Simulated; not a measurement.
Run report: Co5Si8, geometry relaxation (part 4 of 4)

Continued. System: Co5Si8 (slab, 13 atoms in the cell). Method: DFT PBEsol, scalar-relativistic, plane waves, PAW, spin-polarised; cutoff 420 eV, 8×6×1 k-mesh, Gaussian smearing of 0.1 eV, collinear spins. The structure derives from an entry of the Crystallography Open Database. The input holds or restrains some coordinates. It belongs to a series of runs on one base structure; here: Co put at a top Co site.

Geometry of the input (Å; fractional positions):
```
3.7565  0.0000  0.0000
0.0000  5.3125  0.0000
0.0000  0.0000  24.6348
Co 0.5000  0.5000  0.3450
Si 0.0000  0.7500  0.3450
Si 0.0000  0.2500  0.3450
Co 0.0000  0.0000  0.4213
Si 0.5000  0.2500  0.4213
Si 0.5000  0.7500  0.4213
Co 0.5000  0.5000  0.4969
Si 0.0000  0.7520  0.4985
Si 0.0000  0.2480  0.4985
Co 0.0000  0.0000  0.5745
Si 0.5000  0.2493  0.5718
Si 0.5000  0.7507  0.5718
Co 0.0000  0.0000  0.6768
```

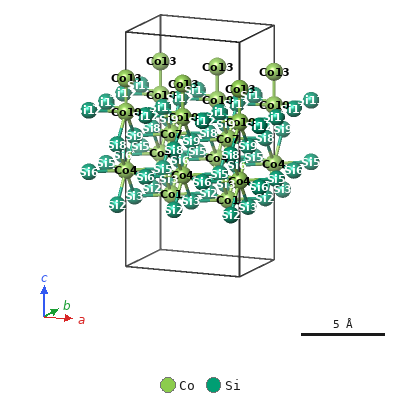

Figure 1. The geometry at step 5 of the log (ball-and-stick view of the 2 × 1 repeat of the cell, with the vacuum cut short, seen slightly off an axis; bonded neighbours outside the cell are drawn too; atoms are numbered from 1 in the order of the input).

**Trajectory as extended XYZ, continued**
```
13
Lattice="3.7565 0.0000 0.0000 0.0000 5.3125 0.0000 0.0000 0.0000 24.6348" Properties=species:S:1:pos:R:3:forces:R:3 step=3 energy=-30435.91199
Co    1.8783    2.6563    8.5000    0.0000   0.0000  -0.1131
Si    0.0000    3.9844    8.5000    0.0000   0.0194   0.3549
Si    0.0000    1.3281    8.5000    0.0000  -0.0194   0.3549
Co    0.0000    0.0000   10.3783    0.0000   0.0000   0.1123
Si    1.8783    1.3281   10.3783    0.0000   0.1022  -0.1873
Si    1.8783    3.9844   10.3783    0.0000  -0.1022  -0.1873
Co    1.8783    2.6563   12.2742    0.0000   0.0000   0.1004
Si    0.0000    3.9972   12.2884    0.0000  -0.0279  -0.0683
Si    0.0000    1.3153   12.2884    0.0000   0.0279  -0.0683
Co    0.0000    0.0000   14.1901    0.0000   0.0000  -0.7812
Si    1.8783    1.3241   14.1525    0.0000   0.0153   0.2791
Si    1.8783    3.9884   14.1525    0.0000  -0.0153   0.2791
Co    0.0000    0.0000   16.2767    0.0000   0.0000  -0.0756
13
Lattice="3.7565 0.0000 0.0000 0.0000 5.3125 0.0000 0.0000 0.0000 24.6348" Properties=species:S:1:pos:R:3:forces:R:3 step=4 energy=-30435.99458
Co    1.8783    2.6563    8.5000    0.0000   0.0000  -0.0338
Si    0.0000    3.9844    8.5000    0.0000   0.0194   0.2899
Si    0.0000    1.3281    8.5000    0.0000  -0.0194   0.2899
Co    0.0000    0.0000   10.3783    0.0000   0.0000  -0.1834
Si    1.8783    1.3281   10.3783    0.0000   0.0868  -0.2264
Si    1.8783    3.9844   10.3783    0.0000  -0.0868  -0.2264
Co    1.8783    2.6563   12.2798    0.0000   0.0000  -0.0822
Si    0.0000    3.9610   12.2298    0.0000   0.1233   0.1675
Si    0.0000    1.3515   12.2298    0.0000  -0.1233   0.1675
Co    0.0000    0.0000   14.0461    0.0000   0.0000  -0.3118
Si    1.8783    1.3252   14.1777    0.0000   0.0022   0.0908
Si    1.8783    3.9873   14.1777    0.0000  -0.0022   0.0908
Co    0.0000    0.0000   16.1235    0.0000   0.0000  -0.0282
13
Lattice="3.7565 0.0000 0.0000 0.0000 5.3125 0.0000 0.0000 0.0000 24.6348" Properties=species:S:1:pos:R:3:forces:R:3 step=5 energy=-30436.00539
Co    1.8783    2.6563    8.5000    0.0000   0.0000  -0.0282
Si    0.0000    3.9844    8.5000    0.0000   0.0217   0.2966
Si    0.0000    1.3281    8.5000    0.0000  -0.0217   0.2966
Co    0.0000    0.0000   10.3783    0.0000   0.0000  -0.1653
Si    1.8783    1.3281   10.3783    0.0000   0.1031  -0.1903
Si    1.8783    3.9844   10.3783    0.0000  -0.1031  -0.1903
Co    1.8783    2.6563   12.2788    0.0000   0.0000   0.0091
Si    0.0000    3.9637   12.2405    0.0000  -0.0774  -0.0677
Si    0.0000    1.3488   12.2405    0.0000   0.0774  -0.0677
Co    0.0000    0.0000   14.0089    0.0000   0.0000   0.0088
Si    1.8783    1.3290   14.2044    0.0000   0.0318   0.0374
Si    1.8783    3.9835   14.2044    0.0000  -0.0318   0.0374
Co    0.0000    0.0000   16.0827    0.0000   0.0000   0.0241
13
Lattice="3.7565 0.0000 0.0000 0.0000 5.3125 0.0000 0.0000 0.0000 24.6348" Properties=species:S:1:pos:R:3:forces:R:3 step=6 energy=-30436.00722
Co    1.8783    2.6563    8.5000    0.0000   0.0000  -0.0180
Si    0.0000    3.9844    8.5000    0.0000   0.0245   0.2906
Si    0.0000    1.3281    8.5000    0.0000  -0.0245   0.2906
Co    0.0000    0.0000   10.3783    0.0000   0.0000  -0.1555
Si    1.8783    1.3281   10.3783    0.0000   0.1057  -0.1928
Si    1.8783    3.9844   10.3783    0.0000  -0.1057  -0.1928
Co    1.8783    2.6563   12.2802    0.0000   0.0000   0.0029
Si    0.0000    3.9568   12.2354    0.0000  -0.0222  -0.0237
Si    0.0000    1.3557   12.2354    0.0000   0.0222  -0.0237
Co    0.0000    0.0000   13.9987    0.0000   0.0000   0.0069
Si    1.8783    1.3329   14.2182    0.0000   0.0204   0.0102
Si    1.8783    3.9796   14.2182    0.0000  -0.0204   0.0102
Co    0.0000    0.0000   16.0734    0.0000   0.0000  -0.0048
```

**Results in brief**

```tsv
quantity	value
outcome	converged under the restraints of the input
electrons treated	117
free energy	−30436.0072 eV
work function, top face	3.21 eV
work function, bottom face	4.94 eV
Fermi energy	1.764 eV
gap on the k-point mesh	none (metallic)
net moment of the cell	2.47 μB
integrated absolute moment	2.74 μB
final volume	491.62 Å³
work function (upper face)	3.21 eV
largest force (length of the vector) at the end, held atoms and coordinates included	0.292 eV/Å
hardware	2 threads of Arm Neoverse V1, 24 GiB of memory available, shared host
wall time	16 min (CPU time 32 min)
peak memory	1.4 GiB
```

**Notes**

Warnings of the run: the exchange-correlation potential is rough where the density is thin.
